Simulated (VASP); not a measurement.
## Single-point calculation, with input and output: CH4

- system: CH4 (I-42m, 5 atoms in the cell)
- method: Kohn-Sham DFT of a periodic cell, PBE with D3(BJ), VASP PAW PBE potentials, recommended, no spin polarisation (VASP 6.6.1)

The structure derives from a Materials Project entry. It belongs to a series of runs on one base structure; here: strain -0.0150 x Voigt [0, 1, 0, 0, 0, 0], atoms carried along.

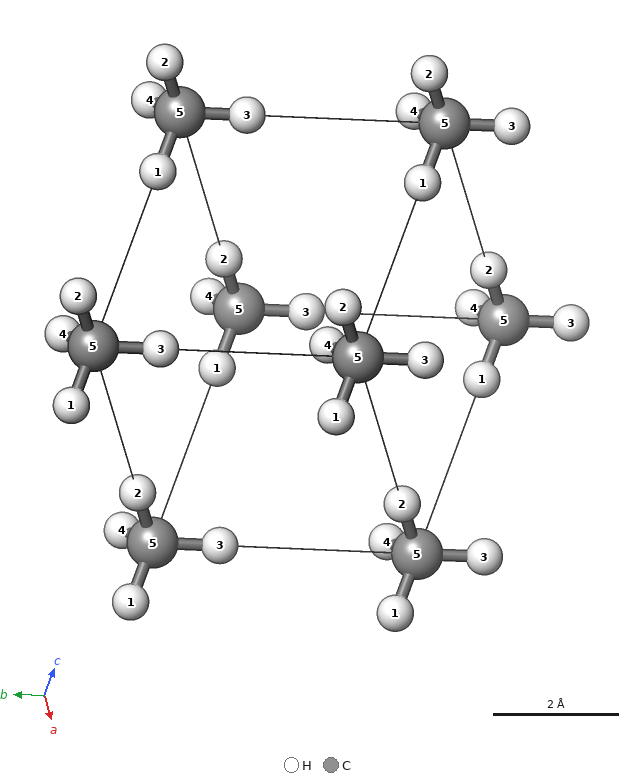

Figure 1. The structure as given in the input (ball-and-stick view of the cell of the calculation, seen at an oblique angle; atoms are numbered from 1 in the order of the input). Near neighbours in the crystal (not all of them lie inside the picture): H has 1 C at 1.08 Å; C has 4 H at 1.08 Å.

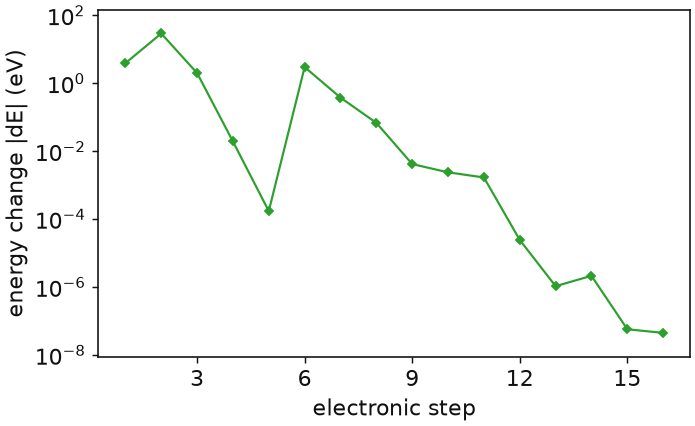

Figure 2. Convergence of the self-consistent field: energy change |dE| against the electronic step. It takes 16 electronic steps. The density is held fixed in the first few steps, and dE rises again when its update begins.

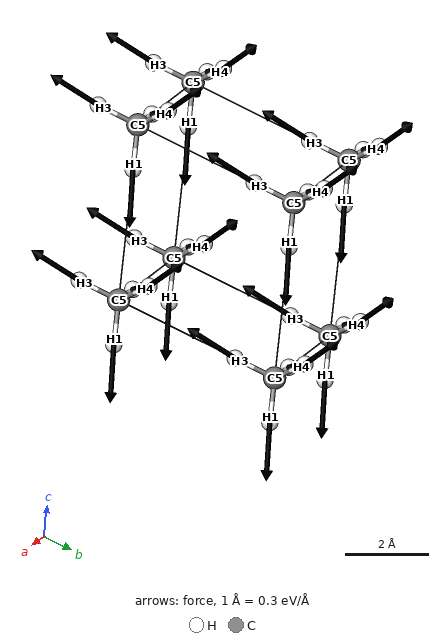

Figure 3. Forces on the atoms as black arrows (ball-and-stick view of the cell of the calculation, seen slightly off an axis; atoms are numbered from 1 in the order of the input). The largest act on all 4 H atoms (0.43 eV/Å). The geometry is not a stationary point of this energy.

The input that produced these results follows, with the program's output.

**INCAR**
```
ALGO = Fast
EDIFF = 1E-7
ENCUT = 520
GGA = PE
ISIF = 2
ISMEAR = 0
IVDW = 12
LASPH = T
LCHARG = F
LREAL = F
LWAVE = F
NBANDS = 12
NELM = 60
PREC = Accurate
SIGMA = 0.05
```

**KPOINTS**
```
k-points
0
Gamma
  6 6 6
```

**POSCAR**
```
H4C
1.0
   -2.4789246809      2.4417408107      2.4789246809
    2.4789246809     -2.4417408107      2.4789246809
    2.4789246809      2.4417408107     -2.4789246809
H C
4 1
Direct
    0.0000000000      0.0000000000      0.7463128700
    0.7463128700      0.0000000000      0.0000000000
    0.0000000000      0.7463128700      0.0000000000
    0.2536871300      0.2536871300      0.2536871300
    0.0000000000      0.0000000000      0.0000000000
```

Run as:
```bash
cat potpaw_PBE.64/H/POTCAR potpaw_PBE.64/C/POTCAR > POTCAR
mpirun -np 1 vasp_std > vasp.out
```

**OSZICAR**
```
N       E                     dE             d eps       ncg     rms          rms(c)
DAV:   1     0.390517757334E+01    0.39052E+01   -0.32357E+03   720   0.525E+02
DAV:   2    -0.254940044149E+02   -0.29399E+02   -0.28560E+02   892   0.979E+01
DAV:   3    -0.275070995834E+02   -0.20131E+01   -0.20094E+01   920   0.250E+01
DAV:   4    -0.275264941464E+02   -0.19395E-01   -0.19393E-01   856   0.292E+00
DAV:   5    -0.275266673865E+02   -0.17324E-03   -0.17324E-03   992   0.256E-01    0.893E+00
RMM:   6    -0.245127541338E+02    0.30139E+01   -0.25534E+00   773   0.772E+00    0.423E+00
RMM:   7    -0.241328867343E+02    0.37987E+00   -0.73321E-01   796   0.467E+00    0.227E+00
RMM:   8    -0.240642670936E+02    0.68620E-01   -0.97455E-02   839   0.186E+00    0.285E-01
RMM:   9    -0.240600674695E+02    0.41996E-02   -0.11343E-02   925   0.707E-01    0.159E-01
RMM:  10    -0.240624672863E+02   -0.23998E-02   -0.73426E-03   883   0.488E-01    0.237E-01
RMM:  11    -0.240607758614E+02    0.16914E-02   -0.30402E-03   884   0.284E-01    0.115E-02
RMM:  12    -0.240608003686E+02   -0.24507E-04   -0.25810E-04   976   0.117E-01    0.119E-02
RMM:  13    -0.240608014348E+02   -0.10663E-05   -0.29055E-05   983   0.423E-02    0.100E-02
RMM:  14    -0.240607992835E+02    0.21514E-05   -0.47155E-06   945   0.163E-02    0.299E-03
RMM:  15    -0.240607993409E+02   -0.57469E-07   -0.13313E-06   986   0.823E-03    0.471E-04
RMM:  16    -0.240607993858E+02   -0.44857E-07   -0.10953E-07   853   0.262E-03
   1 F= -.24189194E+02 E0= -.24189194E+02  d E =-.107047E-17
```

**Parts of OUTCAR**
```
EDIFF = 1E-7
   ENCUT = 520
   GGA = PE
   ISIF = 2
   ISMEAR = 0
   IVDW = 12
   LASPH = T
   LREAL = F
   NELM = 60
   PREC = Accurate
 IVDW          = 12
 VDW_S6        =  1.00000000  s6, scaling of the dipole-dipole dispersion
 VDW_S8        =  0.78750002  s8, scaling of the dipole-quadrupole dispersion
 VDW_A1        =  0.42890000  a1, scaling of the critical radii
 VDW_A2        =  4.44070005  a2, offset of the critical radii
 VDW_RADIUS    = 50.20216178  two-body interaction cutoff (in Angstroms)
 VDW_CNRADIUS  = 21.16708996  CN, coordination number cutoff (in Angstroms)

 ion  position               nearest neighbor table
   1  0.000  0.000  0.746-   5 1.08
   2  0.746  0.000  0.000-   5 1.08
   3  0.000  0.746  0.000-   5 1.08
   4  0.254  0.254  0.254-   5 1.08
   5  0.000  0.000  0.000-   1 1.08   2 1.08   3 1.08   4 1.08

  LATTYP: Found a body centered tetragonal cell.
 ALAT       =     4.9578493618
 C/A-ratio  =     0.9850000000

  Lattice vectors:

 A1 = (  -2.4789246809,  -2.4417408107,   2.4789246809)
 A2 = (   2.4789246809,  -2.4417408107,  -2.4789246809)
 A3 = (   2.4789246809,   2.4417408107,   2.4789246809)

Analysis of symmetry for initial positions (statically):
=====================================================================
 Subroutine PRICEL returns:
 Original cell was already a primitive cell.

 Routine SETGRP: Setting up the symmetry group for a
 body centered tetragonal supercell.

 Subroutine GETGRP returns: Found  8 space group operations
 (whereof  8 operations were pure point group operations)
 out of a pool of 16 trial point group operations.

The static configuration has the point symmetry D_2d.

Analysis of symmetry for dynamics (positions and initial velocities):
=====================================================================
 Subroutine PRICEL returns:
 Original cell was already a primitive cell.

 Routine SETGRP: Setting up the symmetry group for a
 body centered tetragonal supercell.

 Subroutine GETGRP returns: Found  8 space group operations
 (whereof  8 operations were pure point group operations)
 out of a pool of 16 trial point group operations.

The dynamic configuration has the point symmetry D_2d.

 Subroutine INISYM returns: Found  8 space group operations
 (whereof  8 operations are pure point group operations),
 and found     1 'primitive' translations

----------------------------------------------------------------------------------------

                                     Primitive cell

  volume of cell :      60.0186

  direct lattice vectors                    reciprocal lattice vectors
    -2.478924681  2.441740811  2.478924681     0.000000000  0.204771939  0.201700360
     2.478924681 -2.441740811  2.478924681     0.201700360  0.000000000  0.201700360
     2.478924681  2.441740811 -2.478924681     0.201700360  0.204771939  0.000000000

  length of vectors
     4.272263257  4.272263257  4.272263257     0.287427525  0.285247384  0.287427525

  position of ions in fractional coordinates (direct lattice)
     1.000000000  0.000000000  0.746312870
     0.746312870  0.000000000  1.000000000
     0.000000000  0.746312870  0.000000000
     0.253687130  0.253687130  0.253687130
     0.000000000  0.000000000  0.000000000

  ion indices of the primitive-cell ions
   primitive index   ion index
                 1           1
                 2           2
                 3           3
                 4           4
                 5           5

----------------------------------------------------------------------------------------

 KPOINTS: k-points

Automatic generation of k-mesh.
 Grid dimensions read from file:
 generate k-points for:    6    6    6

 Generating k-lattice:

  Cartesian coordinates                     Fractional coordinates (reciprocal lattice)
     0.000000000  0.034128656  0.033616727     0.166666667  0.000000000 -0.000000000
     0.033616727  0.000000000  0.033616727     0.000000000  0.166666667  0.000000000
     0.033616727  0.034128656  0.000000000    -0.000000000  0.000000000  0.166666667

  Length of vectors
     0.047904587  0.047541231  0.047904587

  Shift w.r.t. Gamma in fractional coordinates (k-lattice)
     0.000000000  0.000000000  0.000000000

 Subroutine IBZKPT returns following result:
 ===========================================

 Found     30 irreducible k-points:

 Following reciprocal coordinates:
            Coordinates               Weight
  0.000000  0.000000  0.000000      1.000000
  0.166667  0.000000  0.000000      8.000000
  0.333333 -0.000000  0.000000      8.000000
  0.500000 -0.000000  0.000000      4.000000
  0.000000  0.166667  0.000000      4.000000
  0.166667  0.166667  0.000000     16.000000
  0.333333  0.166667  0.000000     16.000000
  0.500000  0.166667  0.000000     16.000000
 -0.333333  0.166667 -0.000000      8.000000
  0.000000  0.333333  0.000000      4.000000
  0.166667  0.333333  0.000000     16.000000
  0.333333  0.333333  0.000000      8.000000
  0.000000  0.500000  0.000000      2.000000
  0.166667  0.166667  0.166667      8.000000
  0.333333  0.166667  0.166667      8.000000
 -0.166667  0.166667  0.166667      4.000000
  0.166667  0.333333  0.166667      4.000000
 -0.333333  0.333333  0.166667      8.000000
 -0.166667  0.333333  0.166667      8.000000
  0.500000  0.500000  0.166667      8.000000
 -0.333333  0.500000  0.166667     16.000000
 -0.166667  0.500000  0.166667      4.000000
  0.333333 -0.333333  0.166667      8.000000
  0.500000 -0.333333  0.166667      8.000000
 [... further k-points ...]
   k-points           NKPTS =     30   k-points in BZ     NKDIM =     30   number of bands    NBANDS=     12
   number of dos      NEDOS =    301   number of ions     NIONS =      5
   total plane-waves  NPLWV =  32768
   dimension x,y,z NGX =    32 NGY =   32 NGZ =   32
   dimension x,y,z NGXF=    64 NGYF=   64 NGZF=   64
   ions per type =               4   1
   NGX,Y,Z   is equivalent  to a cutoff of  12.45, 12.45, 12.45 a.u.
   NGXF,Y,Z  is equivalent  to a cutoff of  24.90, 24.90, 24.90 a.u.
 SYSTEM =  unknown system
   PREC   = accura    normal or accurate (medium, high low for compatibility)
   ISTART =      0    job   : 0-new  1-cont  2-samecut
   ICHARG =      2    charge: 1-file 2-atom 10-const
   ISPIN  =      1    spin polarized calculation?
   LNONCOLLINEAR =      F non collinear calculations
   LSORBIT =      F    spin-orbit coupling
   LASPH  =      T    aspherical Exc in radial PAW
   ENCUT  =  520.0 eV  38.22 Ry    6.18 a.u.   7.94  7.94  7.94*2*pi/ulx,y,z
   NELM   =     60;   NELMIN=  2; NELMDL= -5     # of ELM steps
   EDIFF  = 0.1E-06   stopping-criterion for ELM
   LREAL  =      F    real-space projection
   EDIFFG = 0.1E-05   stopping-criterion for IOM
   NSW    =      0    number of steps for IOM
   IBRION =     -1    ionic relax: 0-MD 1-quasi-New 2-CG
   NFREE  =      0    steps in history (QN), initial steepest desc. (CG)
   ISIF   =      2    stress and relaxation
   ISYM   =      2    0-nonsym 1-usesym 2-fastsym
   POTIM  = 0.5000    time-step for ionic-motion
   TEBEG  =    0.0;   TEEND  =   0.0 temperature during run
   PSTRESS=    0.0 pullay stress
   NELECT =       8.0000    total number of electrons
   NUPDOWN=      -1.0000    fix difference up-down
   EMIN   =  10.00;   EMAX   =-10.00  energy-range for DOS
   EFERMI =   0.00;   METHOD = LEGACY
   ISMEAR =     0;   SIGMA  =   0.05  broadening in eV -4-tet -1-fermi 0-gaus
   EFERMI_NEDOS =   21; number of points for ismear=-14 and -15
   IALGO  =     68    algorithm
   IMIX   =      4    mixing-type and parameters
     AMIX     =   0.40;   BMIX     =  1.00
     AMIX_MAG =   1.60;   BMIX_MAG =  1.00
  volume/ion in A,a.u.               =      12.00        81.01
  Fermi-wavevector in a.u.,A,eV,Ry     =   0.836263  1.580307  9.515036  0.699335
  Thomas-Fermi vector in A             =   1.949958
   LORBIT       =      0    0 simple, 1 ext, 2 COOP (PROOUT), +10 PAW based schemes
   GGA     = PE    functional components
   LHFCALC =     F    Hartree Fock is set to
   AEXX    =    0.0000 exact exchange contribution
   IVDW    =    12    specifies the selected vdW correction
   LEPSILON=     F    determine dielectric tensor
   LRPA    =     F    only Hartree local field effects (RPA)
 non-spin polarized calculation
 RMM-DIIS sequential band-by-band and
 Gauss-broadening in eV      SIGMA  =   0.05
  energy-cutoff  :      520.00
  volume of cell :       60.02
 maximum number of plane-waves:      1630
   NGX = 15   NGY = 15   NGZ = 15

 number of electron       7.9999998 magnetization

 Free energy of the ion-electron system (eV)
  ---------------------------------------------------
  ext. energy  EPLUGINS =         0.00000000
  ---------------------------------------------------
  free energy    TOTEN  =       -24.06079939 eV

  energy without entropy =      -24.06079939  energy(sigma->0) =      -24.06079939

 E-fermi :  -6.6411     XC(G=0):  -5.7165     alpha+bet : -3.5101

 val. band max:       -6.9258409941   @ k =   0.0000   0.0000   0.0000
 cond. band min:       0.7480310836   @ k =   0.0000   0.0000   0.0000
 fundamental gap:      7.6738720777
 Fermi energy:        -6.6410813224

 k-point     1 :       0.0000    0.0000    0.0000
  band No.  band energies     occupation
      1     -15.1924      2.00000
      2      -7.0282      2.00000
      3      -7.0282      2.00000
      4      -6.9258      2.00000
      5       0.7480      0.00000
      6       5.5052      0.00000
      7       5.6809      0.00000
      8       5.6809      0.00000
      9       9.5849      0.00000
     10       9.7300      0.00000
     11      10.2986      0.00000
     12      10.2992      0.00000

 k-point     2 :       0.1667    0.0000    0.0000
  band No.  band energies     occupation
      1     -15.1392      2.00000
      2      -7.1982      2.00000
      3      -7.0966      2.00000
      4      -6.9697      2.00000
      5       1.2024      0.00000
      6       5.1757      0.00000
      7       5.3672      0.00000
      8       6.1154      0.00000
      9       8.4002      0.00000
     10       8.9547      0.00000
     11      11.3121      0.00000
     12      12.7626      0.00000

 k-point     3 :       0.3333   -0.0000    0.0000
  band No.  band energies     occupation
      1     -15.0282      2.00000
      2      -7.5822      2.00000
      3      -7.2277      2.00000
      4      -6.9860      2.00000
      5       2.1951      0.00000
      6       4.5763      0.00000
      7       4.5928      0.00000
      8       7.4995      0.00000
      9       8.5647      0.00000
     10       8.7529      0.00000
     11      10.5698      0.00000
     12      11.9641      0.00000

 k-point     4 :       0.5000   -0.0000    0.0000
  band No.  band energies     occupation
      1     -14.9702      2.00000
      2      -7.7666      2.00000
      3      -7.2906      2.00000
      4      -6.9913      2.00000
      5       2.7627      0.00000
      6       4.2450      0.00000
      7       4.3450      0.00000
      8       8.7434      0.00000
      9       8.8839      0.00000
     10       9.0339      0.00000
     11       9.5127      0.00000
     12      11.3959      0.00000

 k-point     5 :       0.0000    0.1667    0.0000
  band No.  band energies     occupation
      1     -15.1398      2.00000
      2      -7.2382      2.00000
      3      -7.0307      2.00000
      4      -6.9916      2.00000
      5       1.1960      0.00000
      6       5.2412      0.00000
      7       5.2850      0.00000
      8       6.1966      0.00000
      9       8.3061      0.00000
     10       9.0008      0.00000
     11      11.3991      0.00000
     12      12.6441      0.00000

 [... the levels of 18 k-points are left out ...]

 k-point    24 :       0.5000   -0.3333    0.1667
  band No.  band energies     occupation
      1     -14.9149      2.00000
      2      -7.6065      2.00000
      3      -7.4968      2.00000
      4      -7.1993      2.00000
      5       3.5980      0.00000
      6       4.2697      0.00000
      7       4.7602      0.00000
      8       6.8299      0.00000
      9       7.6759      0.00000
     10       8.6132      0.00000
     11      10.4670      0.00000
     12      11.5171      0.00000

 [... further k-points ...]

------------------------ aborting loop because EDIFF is reached ----------------------------------------

 Edisp (eV)   -0.12839

 E8    (eV) :    -0.0254

  FORCE on cell =-STRESS in cart. coord.  units (eV):
  Direction    XX          YY          ZZ          XY          YZ          ZX
  --------------------------------------------------------------------------------------
  -------------------------------------------------------------------------------------
  Total       0.36272     0.54735     0.36272    -0.00000     0.00000     0.00000
  in kB       9.68275    14.61121     9.68275    -0.00000     0.00000     0.00000
  external pressure =       11.33 kB  Pullay stress =        0.00 kB

 VOLUME and BASIS-vectors are now :
 -----------------------------------------------------------------------------
  energy-cutoff  :      520.00
  volume of cell :       60.02
      direct lattice vectors                 reciprocal lattice vectors
    -2.478924681  2.441740811  2.478924681     0.000000000  0.204771939  0.201700360
     2.478924681 -2.441740811  2.478924681     0.201700360  0.000000000  0.201700360
     2.478924681  2.441740811 -2.478924681     0.201700360  0.204771939  0.000000000

 POSITION                                       TOTAL-FORCE (eV/Angst)
 -----------------------------------------------------------------------------------
      1.85005      1.82230     -1.85005        -0.219423     -0.296852      0.219423
     -1.85005      1.82230      1.85005         0.219423     -0.296852     -0.219423
      1.85005     -1.82230      1.85005        -0.219423      0.296852     -0.219423
      0.62887      0.61944      0.62887         0.219423      0.296852      0.219423
      0.00000      0.00000      0.00000        -0.000000      0.000000      0.000000
 -----------------------------------------------------------------------------------
    total drift:                               -0.000000     -0.000000     -0.000000

  FREE ENERGIE OF THE ION-ELECTRON SYSTEM (eV)
  ---------------------------------------------------
  free  energy   TOTEN  =       -24.1891940617 eV

  energy  without entropy=      -24.1891940617  energy(sigma->0) =      -24.18919406
```

**CONTCAR**
```
H4C
   1.00000000000000
    -2.4789246809000001    2.4417408106999998    2.4789246809000001
     2.4789246809000001   -2.4417408106999998    2.4789246809000001
     2.4789246809000001    2.4417408106999998   -2.4789246809000001
  H               C
     4     1
Direct
     0.0000000000000000    0.0000000000000000    0.7463128699999970
     0.7463128699999970    0.0000000000000000    0.0000000000000000
     0.0000000000000000    0.7463128699999970    0.0000000000000000
     0.2536871300000030    0.2536871300000030    0.2536871300000030
     0.0000000000000000    0.0000000000000000    0.0000000000000000

  0.00000000E+00  0.00000000E+00  0.00000000E+00
  0.00000000E+00  0.00000000E+00  0.00000000E+00
  0.00000000E+00  0.00000000E+00  0.00000000E+00
  0.00000000E+00  0.00000000E+00  0.00000000E+00
  0.00000000E+00  0.00000000E+00  0.00000000E+00
```

**Key numbers**

```json
{"quantity": "outcome", "value": "converged"}
{"quantity": "space group (tolerance 0.01 Å)", "value": "I-42m (121)"}
{"quantity": "electrons treated", "value": "8"}
{"quantity": "free energy", "value": "−24.1892 eV"}
{"quantity": "dispersion energy", "value": "−0.1284 eV"}
{"quantity": "Fermi energy", "value": "−6.641 eV"}
{"quantity": "gap on the k-point mesh", "value": "7.67 eV"}
{"quantity": "pressure", "value": "1.13 GPa"}
{"quantity": "largest force (length of the vector)", "value": "0.429 eV/Å"}
{"quantity": "hardware", "value": "1 thread of AMD EPYC (Zen 3), 200 GiB of memory available, shared host"}
{"quantity": "wall time", "value": "23 s"}
{"quantity": "peak memory", "value": "0.14 GiB"}
```
